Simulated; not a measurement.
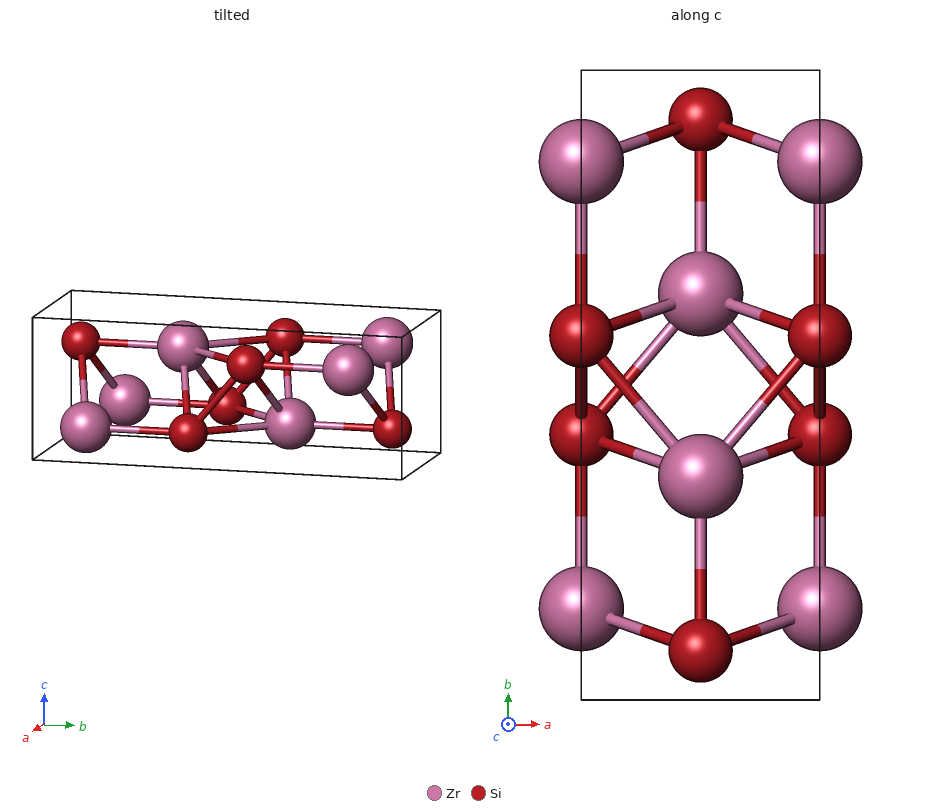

We look at a ball-and-stick model of the crystal slightly off an axis and along the c axis. The conventional unit cell is outlined; an atom on or near a face, edge or corner is repeated at each equivalent position. Cell: a = 3.77 Å, b = 9.96 Å, c = 3.77 Å, α = 90.00°, β = 90.00°, γ = 90.00°.

Starting structure: a structure as deposited in the Crystallography Open Database. Earlier steps of the study may have refined or changed the cell and positions. The program was used for an electronic-structure calculation on it.

### Caption:

The compound is ZrSi. The space group is Cmcm (No. 63); the lattice is base-centred orthorhombic. The cell comprises 4 formula units: 4 Zr, 4 Si. The Zr atoms are each bonded to seven Si at about 2.7 to 2.9 Å. Si is linked to seven Zr and two Si (about 2.7 to 2.9 Å to Zr, 2.5 Å to Si). Some metal-metal contacts may not be counted. The bonds build a three-dimensional framework.

Theory: DFT LDA, scalar-relativistic, plane waves, PAW. Numerical settings: plane waves up to 420 eV, k-points about 0.14 Å⁻¹ apart, Gaussian smearing of 0.1 eV, no spin polarisation.

### Does it come out as a metal, or with a gap?

No gap: in this calculation bands cross the Fermi level.

### What Bader charges do the atoms carry?

Zr +1.11 e; Si -1.11 e.

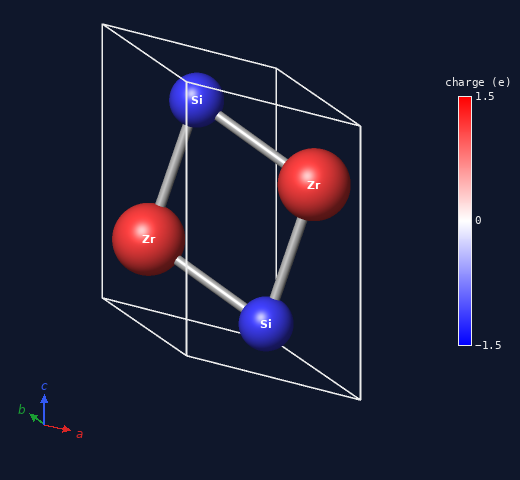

The atoms coloured by those charges. The run's cell of 4 atoms is drawn in a reduced setting, so axes and origin can differ from the first picture.

### Is this an equilibrium geometry for the method given?

No. The largest force is 0.05 eV/Å, on Si. The pressure is -6.7 GPa, so the cell would contract.

The LDA single point behind this (4 atoms in its input) took 50 s of wall time on one thread of AMD EPYC 9R45 (Zen 5), with a peak memory of 1.1 GiB. The command was `dft run input.yaml --threads 1 --pin off --max-ram 2560MiB --backend cpu --events-out ev --progress --plain --runs-dir out`. The host was shared, and the program was a development build.
